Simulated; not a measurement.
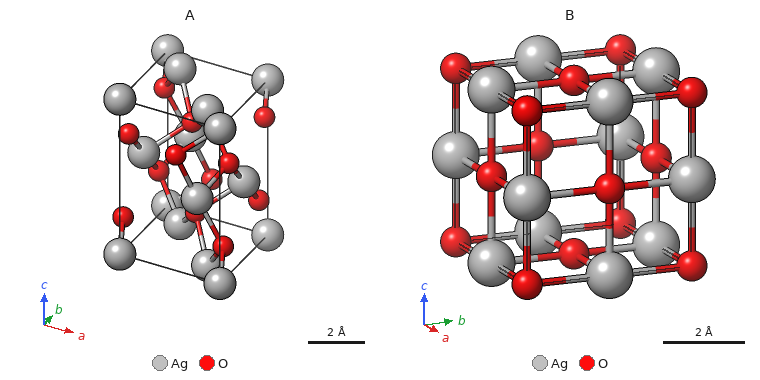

Two structures of Ag₃O₄, each relaxed to rest (conventional cells in solid outline, small ones repeated, not to one scale). Method: DFT PBE, scalar-relativistic, plane waves, PAW, without spin polarisation.

> Name structures A and B.

A: 14 atoms a cell on a primitive monoclinic lattice, P2_1/c. B: 7 atoms a cell on a primitive cubic lattice, Pm-3m.

> Which structure wins energetically, and by what margin?

A is lower, by 310 meV/atom at this level of theory (energies at zero smearing). Volumes: A 13.9, B 12.8 Å³/atom.

One or both may be structure types tried for this composition rather than known phases.

Of two timed runs behind this (PBE cell relaxation), the shorter took 34 s of wall time and the longer 3.4 min, on 1 to 4 threads of Arm Neoverse V2. Shared hosts; development build.
